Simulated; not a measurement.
# Na: field-gradient calculation

Na (2 atoms in the cell), computed with DFT, PBE, PAW with the program's default frozen-core files, scalar-relativistic, no spin polarisation.

The structure derives from an entry of the Crystallography Open Database. It belongs to a series of runs on one base structure; here: zz strain of +1 %, PAW files.

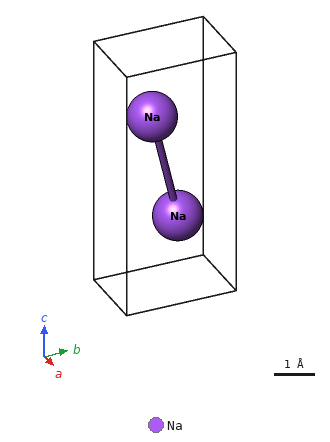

The structure (ball-and-stick view of the cell of the calculation, seen slightly off an axis).

### Input
```yaml
crystal:
  lattice:
    - [3.7670009976, 0.0, 0.0]
    - [-1.8835004988, 3.26231856, 0.0]
    - [0.0, 0.0, 6.21554]
  atoms:
    - { symbol: Na, position: [0.3333333333, 0.6666666667, 0.25] }
    - { symbol: Na, position: [0.6666666667, 0.3333333333, 0.75] }
kpoints:
  mp_grid: { grid: [13, 13, 7] }
scf:
  occupations: { method: fermi_dirac, width: 0.05 }
hamiltonian:
  xc: pbe
  pseudopotentials: { kind: paw }
output:
  forces: true
  stress: true
  eigenvalues: true
  efg: { contact_densities: true }
  write_density: true
  write_potential: true
  elf: true
  volumetric_format: npy
```

Run on 1 thread of Intel Xeon (Sapphire Rapids), 64 GiB of memory available, shared host.

Launched with:
```bash
dft run input.yaml --threads 1 --pin off --max-ram 3072MiB --backend cpu --events-out ev --progress --plain --runs-dir out
```

### What the program printed
```
Engine: dft, x86_64-unknown-linux-gnu
Pseudopotentials: kind: paw
Pseudopotential: Na, paw, valence charge 9, recommended cutoff 420 eV (normal), Na.paw
Functional definition: PBE
  parameter kappa = 0.804
  parameter beta = 0.06672455060314922
  exchange = pbe_x(kappa = kappa, mu = beta*pi^2/3)
  correlation = pbe_c(beta = beta)
Crystal: 2 atoms, lattice volume = 76.384 Å³
Basis set: ecut = 420 eV, 1521 PW (Γ), exchange–correlation on 54×54×90 points (8 copies of the dense FFT grid, shifted against one another)
Bands: 13, of which v1, the nominal top of the filled ones, is band 9 counted from 1 (8 counted from 0)
Symmetry: 24 space group operations
Space group: P63/mmc (ITA 194), of the structure as read, at distance tolerance 4.2e-5 Å
k-points: 84 of 1183
Non-local potential: Na, projectors of the file, l = 0: 3, l = 1: 2, l = 2: 1
PAW form: soft (Blöchl's): semilocal exchange-correlation on the pseudo side does not see the compensation charge
PAW one-centre angular grid: Na, 110 points (default); XC on 64 Gauss nodes
Initial density: superposition of atomic densities (neutral atoms: chi_scale 0, normalization atom), corrected by the library's trained network
Initial wavefunctions: pseudopotential atomic-orbital guess
Functional: x = pbe(κ = 0.804, μ = 0.2195149727645171), c = pbe(β = 0.06672455060314922)
SCF iter   1: F=—  HF=-2972.835005 eV  |F-HF|=—  |Δ(HF+E_count)|=         —  Δρ=5.50e-4  dr2=1.27e-4  ethr=1.77e-3  ⟨swp⟩=4.2  Hψ=5576  notcnv=0
preconditioner: auto → Kerker (q_TF=auto, 2.144 Å⁻¹)  [metal: Δε(μ)=0.065 eV  Ē_g=4.732 eV  σ=0.050 eV  W_gap=0.30  n_scr=10 (ndim 8)  ℏωp=6.0 eV  f_vac=0.000  D(μ)=0.87/eV (n_scr^D=2)]
SCF iter   2: F=—  HF=-2972.834424 eV  |F-HF|=—  |Δ(HF+E_count)|=   5.81e-4  Δρ=2.21e-4  dr2=3.73e-5  ethr=7.05e-7  ⟨swp⟩=2.1  Hψ=2485  notcnv=0
SCF iter   3: F=—  HF=-2972.834475 eV  |F-HF|=—  |Δ(HF+E_count)|=   5.04e-5  Δρ=1.25e-4  dr2=1.73e-5  ethr=2.07e-7  ⟨swp⟩=2.0  Hψ=1681  notcnv=0
SCF iter   4: F=—  HF=-2972.834495 eV  |F-HF|=—  |Δ(HF+E_count)|=   2.05e-5  Δρ=5.12e-5  dr2=1.98e-6  ethr=9.60e-8  ⟨swp⟩=2.8  Hψ=1690  notcnv=0
iter 5 did not close the SCF: its close was put off for the readings that it lacked (scf_convergence_deferred on its scf_iter line)
SCF iter   5: F=-2972.834496 eV  HF=-2972.834496 eV  |F-HF|=9.18e-8  |Δ(HF+E_count)|=   5.06e-7  Δρ=1.51e-5  dr2=9.21e-8  ethr=1.10e-8  ⟨swp⟩=2.0  Hψ=1681  notcnv=0
SCF iter   6: F=-2972.834496 eV  HF=-2972.834496 eV  |F-HF|=5.73e-9  |Δ(HF+E_count)|=   3.58e-8  Δρ=5.01e-6  dr2=1.34e-8  ethr=5.12e-10  ⟨swp⟩=5.6  Hψ=6347  notcnv=0
SCF 1 converged in 6 iterations: F = -2972.834496 eV  dr2 = 1.34e-8
  greatest PAW one-centre occupation: 0.999 electrons in one spin orbital (limit 2), on the Na atom at site 1 (counted from 0), in its partial waves of l = 0
```

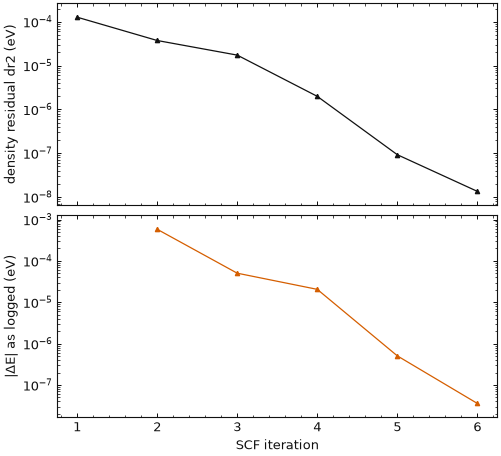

Convergence of the self-consistent field: density residual dr2 and size of the energy change against the SCF iteration. The residual falls at every step.

```
SCF converged after 6 iterations
Free energy (F): -2972.834496 eV
Harris-Foulkes:  -2972.834496 eV  (|F-HF|=5.73e-9)
Internal energy: -2972.826890 eV  (E = F + TS)
E sigma→0 (E₀):  -2972.830693 eV
Entropy (-TS):   -0.007605 eV (-3.803 meV/atom)
Fermi energy:    1.608703 eV
--- Per-component energies (eV) ---
  E_band       = -484.712672
  E_kinetic    = 240.200885
  E_local      = -2903.111691  (includes V_loc(G=0)·N_el)
  E_nonlocal   = 230.175806
  E_hartree    = 1063.154509
  E_xc         = -76.614617
  E_vxc        = -98.436334  (∫ρ·V_xc dr)
  E_paw        = -526.330046  (= ΣΔE_a)
  E_vpaw       = -79.853483  (= ΣTr[D̂ρ^β])
  E_aug_tail   = -0.000059  (compensation charges beyond the density's cutoff)
  E_ewald      = -1000.301677
  E_smearing   = -0.007605  (= −TS)
  E_closure    = -0.000000  (closes the sum)
  Σ components = -2972.834496   (vs F -2972.834496, Δ=0.00e0)
--- Forces (eV/Å), atoms counted from 1 ---
  atom   1  Na     0.00000000     0.00000000     0.00000000
  atom   2  Na    -0.00000000    -0.00000000     0.00000000
  max |Σ_I F_I| component: 0.00e0 eV/Å
--- Stress (GPa, compression-positive) ---
       -0.229018       0.000000       0.000000
        0.000000      -0.229018       0.000000
        0.000000       0.000000      -0.199824
  P = ⅓ Tr σ = -0.2193 GPa (-2.193 kbar)
--- PAW observables at the nuclei: V_zz in 10²¹ V/m², potentials from the cell's mean, atoms counted from 1 ---
  atom   1  Na V_zz =    -0.035555   η = 0.0000   by run symmetry: allowed
            electrostatic potential = -971.373901 V   contact ρ = 5906.756501 e/Å³
  atom   2  Na V_zz =    -0.035555   η = 0.0000   by run symmetry: allowed
            electrostatic potential = -971.373901 V   contact ρ = 5906.756501 e/Å³
--- Band table (eV; the first three rows and the last of 84) ---
  k-point 0: bands = ["-51.3996", "-51.3982", "-23.3353", "-23.3097", "-23.3097", "-23.3056", "-23.3056", "-23.3049", "-1.5997", "2.1196", "2.4834", "11.5117", "11.5117"]
  k-point 1: bands = ["-51.3996", "-51.3982", "-23.3338", "-23.3095", "-23.3095", "-23.3064", "-23.3058", "-23.3058", "-1.5178", "1.2735", "3.4700", "11.0329", "11.5738"]
  k-point 2: bands = ["-51.3994", "-51.3985", "-23.3296", "-23.3106", "-23.3089", "-23.3089", "-23.3064", "-23.3064", "-1.2727", "0.4129", "4.7518", "9.3665", "11.7508"]
  k-point 83: bands = ["-51.3977", "-51.3977", "-23.3305", "-23.3305", "-23.3249", "-23.3231", "-23.3116", "-23.3111", "3.0426", "3.4814", "3.9697", "4.2013", "4.8847"]
```

### File v_z.tsv
```
# z_ang	v_es[eV]	v_tot[eV]
# format = dft-planar-average/11
# xc	pbe
# density_cutoff_ev	1680
# datasets	Na=:simpson_from_first_knot:soft
# lattice	3.767000998	0.000000000	0.000000000
# lattice	-1.883500499	3.262318560	0.000000000
# lattice	0.000000000	0.000000000	6.215540000
# sites	2
# site	11	0.000000000	2.174879040	1.553885000
# site	11	1.883500499	1.087439520	4.661655000
0.000000	3.608438e0	-1.765142e0
0.138123	3.558987e0	-1.824018e0
0.276246	3.410282e0	-1.917338e0
0.414369	3.160480e0	-2.118521e0
0.552492	2.804866e0	-2.584304e0
0.690616	2.331074e0	-3.265658e0
0.828739	1.679853e0	-4.240813e0
0.966862	6.750149e-1	-5.712860e0
1.104985	-7.931395e-1	-7.671520e0
1.243108	-2.480060e0	-9.761140e0
1.381231	-3.891247e0	-1.143700e1
1.519354	-4.584198e0	-1.224729e1
1.657477	-4.347183e0	-1.197056e1
1.795600	-3.251896e0	-1.068351e1
1.933724	-1.638104e0	-8.733312e0
2.071847	-7.121214e-3	-6.645821e0
2.209970	1.234596e0	-4.907513e0
2.348093	2.036112e0	-3.702292e0
2.486216	2.584201e0	-2.899830e0
2.624339	2.996441e0	-2.319162e0
2.762462	3.298180e0	-1.989723e0
2.900585	3.497130e0	-1.869805e0
3.038708	3.596071e0	-1.782618e0
3.176832	3.596071e0	-1.782618e0
3.314955	3.497130e0	-1.869805e0
3.453078	3.298180e0	-1.989723e0
3.591201	2.996441e0	-2.319162e0
3.729324	2.584201e0	-2.899830e0
3.867447	2.036112e0	-3.702292e0
4.005570	1.234596e0	-4.907513e0
4.143693	-7.121214e-3	-6.645821e0
4.281816	-1.638104e0	-8.733312e0
4.419940	-3.251896e0	-1.068351e1
4.558063	-4.347183e0	-1.197056e1
4.696186	-4.584198e0	-1.224729e1
4.834309	-3.891247e0	-1.143700e1
4.972432	-2.480060e0	-9.761140e0
5.110555	-7.931395e-1	-7.671520e0
5.248678	6.750149e-1	-5.712860e0
5.386801	1.679853e0	-4.240813e0
5.524924	2.331074e0	-3.265658e0
5.663048	2.804866e0	-2.584304e0
5.801171	3.160480e0	-2.118521e0
5.939294	3.410282e0	-1.917338e0
6.077417	3.558987e0	-1.824018e0
```

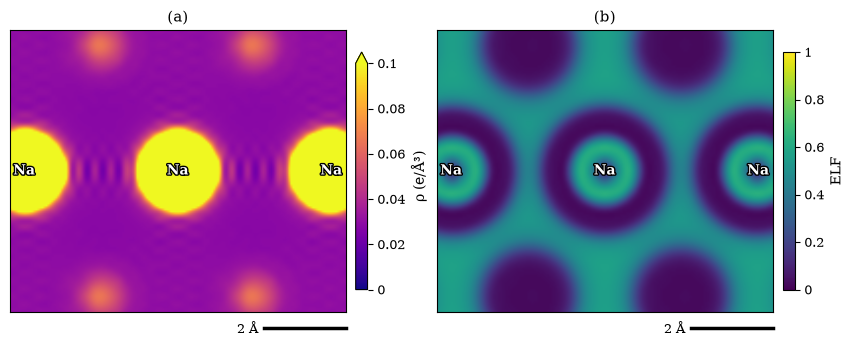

(a) valence electron density; (b) electron localisation function on the (100) plane of the conventional cell. Na–Na (3.77 Å): ρ at the midpoint is about 0.02 e/Å³; the ELF is about 0.45 at the midpoint (metallic bonding. Away from the nuclei the density in this plane falls to 0.02 e/Å³ at its lowest. The strong features right at Na lie inside the PAW spheres (semicore, d or f shells) and say nothing about bonding. The plotted fields are those of the smooth pseudo-waves, so they aren't physical inside the PAW spheres.

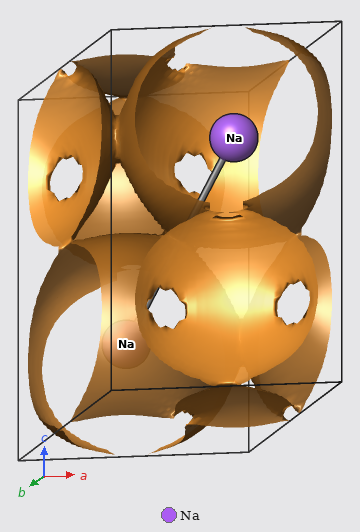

Isosurface of the ELF at 0.45 (orange), seen at an oblique angle. Only the valence region is drawn (cores and ρ < 0.01 e/Å³ removed). Sticks mark near contacts. The outline is the cell set on symmetry axes. Values along some short contacts: Na–Na (3.77 Å): the ELF is about 0.45 at the midpoint, which marks nearly free electrons, as in a simple metal.

### Summary

| quantity | value |
| --- | --- |
| outcome | converged |
| space group (tolerance 0.01 Å) | P6₃/mmc (194) |
| electrons treated | 18 |
| free energy | −2972.8345 eV |
| Fermi energy | 1.609 eV |
| pressure | −0.22 GPa |
| field gradient V_zz (10²¹ V/m²) | Na −0.0356, Na −0.0356 |
| largest force (length of the vector) | under 0.001 eV/Å |
| wall time | 3.3 s |
| peak memory | 0.43 GiB |
